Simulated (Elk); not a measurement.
# Single-point calculation, with input and output: LuAu₂ (part 2 of 2)

The same run, continued: LuAu₂ (I4/mmm, 3 atoms in the cell); DFT, LDA (Perdew-Wang), all-electron APW+lo, speed of light scaled, Dirac cores, scalar-relativistic bands, no spin polarisation (Elk 11.2.3 (patched build)); R·Gmax 7.5, 12×12×12 k-mesh. The structure derives from a Materials Project entry. It belongs to a series of runs on one base structure; here: speed of light scaled by 1.15.

Geometry of the input (Å; fractional positions):
```
-1.8225  1.8225  4.4487
1.8225  -1.8225  4.4487
1.8225  1.8225  -4.4487
Lu 0.0000  0.0000  0.0000
Au 0.6639  0.6639  0.0000
Au 0.3361  0.3361  0.0000
```

INFO.OUT, continued:
```
Charges :
 core                        :    142.0000000
 valence                     :    87.00000000
 interstitial                :    4.427038255
 muffin-tins (core leakage)
  species : 1 (Lu)
   atom 1                    :    68.96640683     (  0.1578157509E-05)
  species : 2 (Au)
   atom 1                    :    77.80327746     (  0.4116688737E-03)
   atom 2                    :    77.80327746     (  0.4116688737E-03)
 total in muffin-tins        :    224.5729617
 total calculated charge     :    228.9986809
 total charge                :    229.0000000
 error                       :   0.1319141400E-02

RMS change in Kohn-Sham potential (target) :   0.1285630541E-07 (  0.1000000000E-05)
Absolute change in total energy (target)   :   0.2078879334E-05 (  0.1000000000E-04)

Convergence targets achieved

┌──────────────────┐
│ Loop number : 19 │
└──────────────────┘

Energies :
 Fermi                       :     0.31793048031058
 sum of occupied eigenvalues :     -31635.454079656
 electron kinetic            :      56819.727264150
 core electron kinetic       :      54542.403997421
 Coulomb                     :     -107625.32833975
 Coulomb potential           :     -87144.925287703
 nuclear-nuclear             :     -4943.8482622534
 electron-nuclear            :     -118330.78455309
 Hartree                     :      15649.304475595
 Madelung                    :     -64052.865695897
 xc potential                :     -1310.2560561029
 exchange                    :     -963.25978250939
 correlation                 :     -23.817627378265
 electron entropic           :    -0.35557614619204E-03
 total energy                :     -51792.678841063

Charges :
 core                        :    142.0000000
 valence                     :    87.00000000
 interstitial                :    4.427038255
 muffin-tins (core leakage)
  species : 1 (Lu)
   atom 1                    :    68.96640683     (  0.1578159527E-05)
  species : 2 (Au)
   atom 1                    :    77.80327746     (  0.4116688733E-03)
   atom 2                    :    77.80327746     (  0.4116688733E-03)
 total in muffin-tins        :    224.5729617
 total calculated charge     :    228.9986809
 total charge                :    229.0000000
 error                       :   0.1319141401E-02

┌──────────────────────────────┐
│ Self-consistent loop stopped │
└──────────────────────────────┘

Warning : core states of species 2 leak from the muffin-tin :   0.4116688733E-03

Wrote STATE.OUT
```

File EVALCORE.OUT:
```
Species :    1 (Lu), atom :    1
 n =  1, l =  0, k =  1 :   -2271.659129
 n =  2, l =  0, k =  1 :   -381.6011221
 n =  2, l =  1, k =  1 :   -364.5393011
 n =  2, l =  1, k =  2 :   -334.9419806
 n =  3, l =  0, k =  1 :   -85.88523788
 n =  3, l =  1, k =  1 :   -78.24754841
 n =  3, l =  1, k =  2 :   -71.95650185
 n =  3, l =  2, k =  2 :   -58.61446009
 n =  3, l =  2, k =  3 :   -57.17261722
 n =  4, l =  0, k =  1 :   -16.51812794
 n =  4, l =  1, k =  1 :   -13.40426989
 n =  4, l =  1, k =  2 :   -11.97444358
 n =  4, l =  2, k =  2 :   -6.711368816
 n =  4, l =  2, k =  3 :   -6.436790053

Species :    2 (Au), atom :    1
 n =  1, l =  0, k =  1 :   -2882.853526
 n =  2, l =  0, k =  1 :   -500.5650954
 n =  2, l =  1, k =  1 :   -480.4695645
 n =  2, l =  1, k =  2 :   -432.5487225
 n =  3, l =  0, k =  1 :   -117.5994769
 n =  3, l =  1, k =  1 :   -108.4247914
 n =  3, l =  1, k =  2 :   -97.89246703
 n =  3, l =  2, k =  2 :   -82.10599007
 n =  3, l =  2, k =  3 :   -79.69750431
 n =  4, l =  0, k =  1 :   -24.98920956
 n =  4, l =  1, k =  1 :   -21.06470976
 n =  4, l =  1, k =  2 :   -18.54489526
 n =  4, l =  2, k =  2 :   -11.90172209
 n =  4, l =  2, k =  3 :   -11.40128161
 n =  5, l =  0, k =  1 :   -3.326573264

Species :    2 (Au), atom :    2
 n =  1, l =  0, k =  1 :   -2882.853526
 n =  2, l =  0, k =  1 :   -500.5650954
 n =  2, l =  1, k =  1 :   -480.4695645
 n =  2, l =  1, k =  2 :   -432.5487225
 n =  3, l =  0, k =  1 :   -117.5994769
 n =  3, l =  1, k =  1 :   -108.4247914
 n =  3, l =  1, k =  2 :   -97.89246703
 n =  3, l =  2, k =  2 :   -82.10599007
 n =  3, l =  2, k =  3 :   -79.69750431
 n =  4, l =  0, k =  1 :   -24.98920956
 n =  4, l =  1, k =  1 :   -21.06470976
 n =  4, l =  1, k =  2 :   -18.54489526
 n =  4, l =  2, k =  2 :   -11.90172209
 n =  4, l =  2, k =  3 :   -11.40128161
 n =  5, l =  0, k =  1 :   -3.326573264
```

File EFG.OUT:
```
(electric field gradient tensor is in Cartesian coordinates)


Species :    1 (Lu), atom :    1

 EFG tensor :
  0.5561693872E-02  0.7813086382E-16 -0.2014449555E-16
  0.7813086382E-16  0.5561693872E-02  0.1254303976E-16
 -0.2014449555E-16  0.1254303976E-16 -0.1112338774E-01
 trace :  -0.8500145032E-16
 eigenvalues :
 -0.1112338774E-01  0.5561693872E-02  0.5561693872E-02


Species :    2 (Au), atom :    1

 EFG tensor :
 -0.6852535995      0.1077287456E-15 -0.1433105213E-15
  0.1077287456E-15 -0.6852535995      0.9850664506E-17
 -0.1433105213E-15  0.9850664506E-17   1.370507199
 trace :   0.2065014826E-13
 eigenvalues :
 -0.6852535995     -0.6852535995       1.370507199


Species :    2 (Au), atom :    2

 EFG tensor :
 -0.6852535995      0.1019455880E-15 -0.1535925488E-15
  0.1019455880E-15 -0.6852535995      0.5226469096E-17
 -0.1535925488E-15  0.5226469096E-17   1.370507199
 trace :  -0.9325873407E-14
 eigenvalues :
 -0.6852535995     -0.6852535995       1.370507199
```

File LINENGY.OUT:
```
Species : 1 (Lu), atom : 1
 APW functions :
  l = 0, energy derivative = 0 :   0.1500000000
  l = 1, energy derivative = 0 :   0.1500000000
  l = 2, energy derivative = 0 :   0.1500000000
  l = 3, energy derivative = 0 :   0.1500000000
  l = 4, energy derivative = 0 :   0.1500000000
  l = 5, energy derivative = 0 :   0.1500000000
  l = 6, energy derivative = 0 :   0.1500000000
  l = 7, energy derivative = 0 :   0.1500000000
  l = 8, energy derivative = 0 :   0.1500000000
 local-orbital functions :
  l.o. = 1, l = 0, energy derivative = 0 :   0.1500000000
  l.o. = 1, l = 0, energy derivative = 1 :   0.1500000000
  l.o. = 2, l = 1, energy derivative = 0 :   0.1500000000
  l.o. = 2, l = 1, energy derivative = 1 :   0.1500000000
  l.o. = 3, l = 2, energy derivative = 0 :   0.1500000000
  l.o. = 3, l = 2, energy derivative = 1 :   0.1500000000
  l.o. = 4, l = 3, energy derivative = 0 :   0.1500000000
  l.o. = 4, l = 3, energy derivative = 1 :   0.1500000000
  l.o. = 5, l = 3, energy derivative = 0 :   0.1500000000
  l.o. = 5, l = 3, energy derivative = 0 :   0.9806959549E-01
  l.o. = 6, l = 0, energy derivative = 0 :   0.1500000000
  l.o. = 6, l = 0, energy derivative = 0 :   -1.628445020
  l.o. = 7, l = 1, energy derivative = 0 :   0.1500000000
  l.o. = 7, l = 1, energy derivative = 0 :  -0.6368726376
  l.o. = 8, l = 3, energy derivative = 0 :   0.1500000000
  l.o. = 8, l = 3, energy derivative = 1 :   0.1500000000
  l.o. = 8, l = 3, energy derivative = 2 :   0.1500000000

Species : 2 (Au), atom : 1
 APW functions :
  l = 0, energy derivative = 0 :   0.1500000000
  l = 1, energy derivative = 0 :   0.1500000000
  l = 2, energy derivative = 0 :   0.1500000000
  l = 3, energy derivative = 0 :   0.1500000000
  l = 4, energy derivative = 0 :   0.1500000000
  l = 5, energy derivative = 0 :   0.1500000000
  l = 6, energy derivative = 0 :   0.1500000000
  l = 7, energy derivative = 0 :   0.1500000000
  l = 8, energy derivative = 0 :   0.1500000000
 local-orbital functions :
  l.o. = 1, l = 0, energy derivative = 0 :   0.1500000000
  l.o. = 1, l = 0, energy derivative = 1 :   0.1500000000
  l.o. = 2, l = 1, energy derivative = 0 :   0.1500000000
  l.o. = 2, l = 1, energy derivative = 1 :   0.1500000000
  l.o. = 3, l = 2, energy derivative = 0 :   0.1500000000
  l.o. = 3, l = 2, energy derivative = 1 :   0.1500000000
  l.o. = 4, l = 3, energy derivative = 0 :   0.1500000000
  l.o. = 4, l = 3, energy derivative = 1 :   0.1500000000
  l.o. = 5, l = 3, energy derivative = 0 :   0.1500000000
  l.o. = 5, l = 3, energy derivative = 0 :   -2.714571949
  l.o. = 6, l = 1, energy derivative = 0 :   0.1500000000
  l.o. = 6, l = 1, energy derivative = 0 :   -1.741809040
  l.o. = 7, l = 2, energy derivative = 0 :   0.1500000000
  l.o. = 7, l = 2, energy derivative = 0 :   0.1826092630
  l.o. = 8, l = 3, energy derivative = 0 :   0.1500000000
  l.o. = 8, l = 3, energy derivative = 1 :   0.1500000000
  l.o. = 8, l = 3, energy derivative = 2 :   0.1500000000

Species : 2 (Au), atom : 2
 APW functions :
  l = 0, energy derivative = 0 :   0.1500000000
  l = 1, energy derivative = 0 :   0.1500000000
  l = 2, energy derivative = 0 :   0.1500000000
  l = 3, energy derivative = 0 :   0.1500000000
  l = 4, energy derivative = 0 :   0.1500000000
  l = 5, energy derivative = 0 :   0.1500000000
  l = 6, energy derivative = 0 :   0.1500000000
  l = 7, energy derivative = 0 :   0.1500000000
  l = 8, energy derivative = 0 :   0.1500000000
 local-orbital functions :
  l.o. = 1, l = 0, energy derivative = 0 :   0.1500000000
  l.o. = 1, l = 0, energy derivative = 1 :   0.1500000000
  l.o. = 2, l = 1, energy derivative = 0 :   0.1500000000
  l.o. = 2, l = 1, energy derivative = 1 :   0.1500000000
  l.o. = 3, l = 2, energy derivative = 0 :   0.1500000000
  l.o. = 3, l = 2, energy derivative = 1 :   0.1500000000
  l.o. = 4, l = 3, energy derivative = 0 :   0.1500000000
  l.o. = 4, l = 3, energy derivative = 1 :   0.1500000000
  l.o. = 5, l = 3, energy derivative = 0 :   0.1500000000
  l.o. = 5, l = 3, energy derivative = 0 :   -2.714571949
  l.o. = 6, l = 1, energy derivative = 0 :   0.1500000000
  l.o. = 6, l = 1, energy derivative = 0 :   -1.741809040
  l.o. = 7, l = 2, energy derivative = 0 :   0.1500000000
  l.o. = 7, l = 2, energy derivative = 0 :   0.1826092630
  l.o. = 8, l = 3, energy derivative = 0 :   0.1500000000
  l.o. = 8, l = 3, energy derivative = 1 :   0.1500000000
  l.o. = 8, l = 3, energy derivative = 2 :   0.1500000000
```

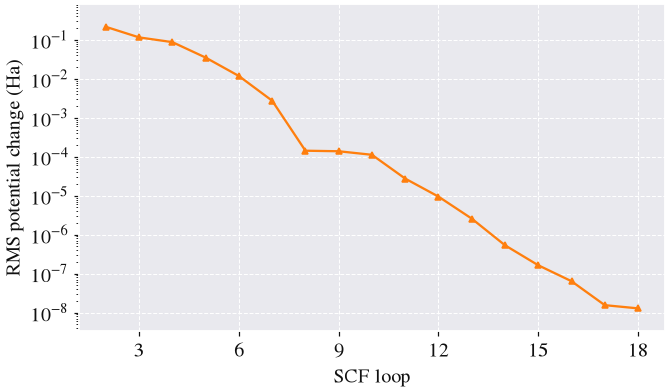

**Figure 1.** Convergence of the self-consistent field: RMS potential change against the SCF loop. The residual falls at every step.

Key numbers:

| quantity | value |
| --- | --- |
| outcome | converged |
| space group (tolerance 0.01 Å) | I4/mmm (139) |
| total energy | −51792.678841 hartree |
| Fermi energy | 0.317930 hartree |
| hardware | 1 thread of Arm Neoverse N1, 60 GiB of memory available, shared host |
| wall time | 5.1 min |
| peak memory | 0.17 GiB |

Notes:

Warnings of the run: core states of species 2 leak from the muffin-tin. Spin–orbit coupling is left out, which matters for Au.
